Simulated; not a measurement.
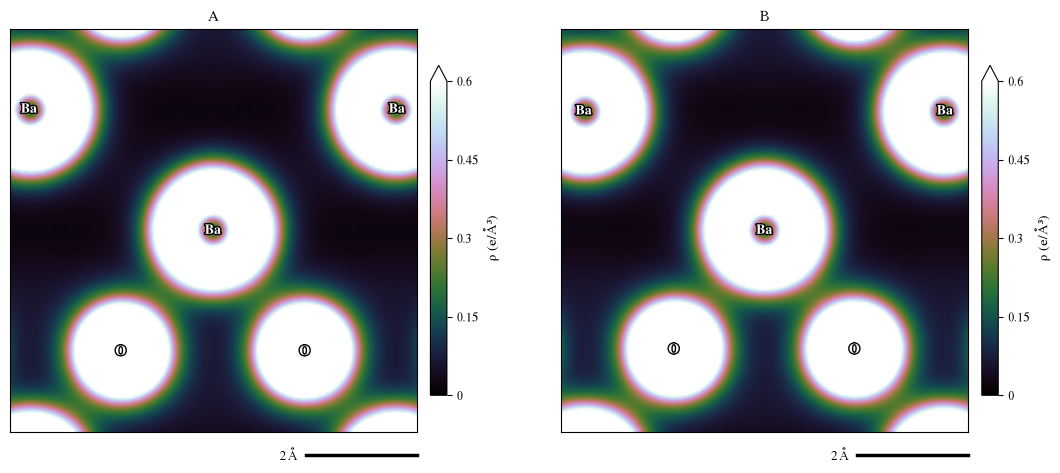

BaO. The valence charge density (pseudo) of two cells that differ in size and shape, on the (110) plane of each (indices in the axes of the calculation cell), at one length scale and on one colour scale; one has 19.4 and the other 20.3 Å³ an atom.

Theory: DFT, PBE, plane waves, PAW.

Core electrons are frozen (PAW), and the valence fields are smoothed inside the atomic spheres.

The larger cell:

```
Ba O
1.0
     3.78676    0.00000    0.00000
    -1.89338    3.23516    0.00000
     0.00000    0.00000    6.61673
Ba O
2 2
Direct
  0.33333 0.66667 0.25000
  0.66667 0.33333 0.75000
  0.00000 0.00000 0.50000
  0.00000 0.00000 0.00000
```

The smaller cell: a = 3.718 Å, b = 3.718 Å, c = 6.496 Å, α = 90.00°, β = 90.00°, γ = 120.00°.

### Which is the denser cell? Describe the effect of the change.

Panel B is the smaller cell, by 4 % in volume. From the larger cell to the smaller, Ba–O goes from 2.74 to 2.69 Å, and the density at its midpoint from 0.24 to 0.27 e/Å³; the pressure goes from 2.2 to 6 GPa.

Time and hardware: of two timed runs behind this (PBE single point; inputs of 4 atoms), the shorter needed 1.5 s of wall time and the longer 3 s, on 4 threads of Intel Xeon Platinum 8488C (Sapphire Rapids). The hosts were shared with other jobs. The program was a development build.
